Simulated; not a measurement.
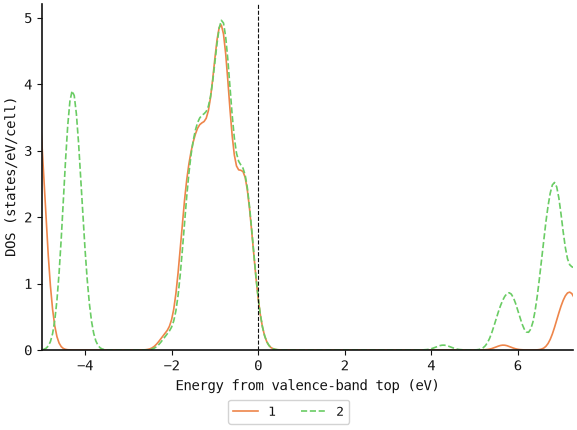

Total densities of states of H3BrO, space group R3m (No. 160), 5 atoms in the cell, by two methods on the same cell. The curves are built from the levels of the k mesh with Gaussians 0.4 eV wide, which also blur the band edges. Each is counted from its own valence-band top.

Question: Which curve is which? The methods: PBEsol, HSE06.

Answer: 1 is HSE06; 2 is PBEsol. HSE06 gives a gap of 5.67 eV and PBEsol gives a gap of 4.28 eV.

Settings. HSE06: DFT, HSE06, plane waves, PAW, no spin polarisation, 4×4×4 k mesh, 420 eV cutoff. PBEsol: DFT, PBEsol, plane waves, PAW, no spin polarisation, 4×4×4 k mesh, 420 eV cutoff.

Time and hardware: of two timed runs behind this, the shorter needed 0.65 s of wall time and the longer 11 s, on 4 threads of Arm Neoverse V2. Shared hosts; development build.
